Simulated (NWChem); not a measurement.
System: AlAs (space group F-43m).

Computed with NWChem 7.2.2: plane-wave DFT, no spin polarisation; energies at scaled volumes of the given cell, shape and fractions fixed, counted from the fit's minimum, third-order Birch-Murnaghan fit. All runs: no spin polarisation.

- k mesh: 4×4×4
- occupations: Fermi–Dirac
- smearing width: 0.05 eV
- wave cutoff: 544.2 eV
- density cutoff: 1088 eV

Settings that differ: PBE: potentials pspw_default; LDA: potentials HGH_LDA.

Predict the energy against volume, with one curve for each functional. The cases: PBE; LDA.

The fitted equilibrium volumes, smallest first, are LDA 22.086, PBE 23.205 Å³/atom. The fitted bulk moduli, smallest first, are PBE 66.6, LDA 75.2 GPa.

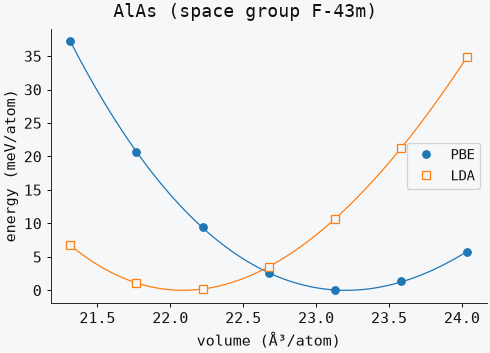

Limits of the calculation: coarse k mesh; library potential unchecked for solids (PBE).

Wall-clock times: LDA equation of state, 3.2 min; PBE equation of state, 6.4 min. They ran on one thread of Arm Neoverse V1. The times give a sense of scale, and aren't a controlled comparison. The hosts were shared with other jobs, which can slow a run.
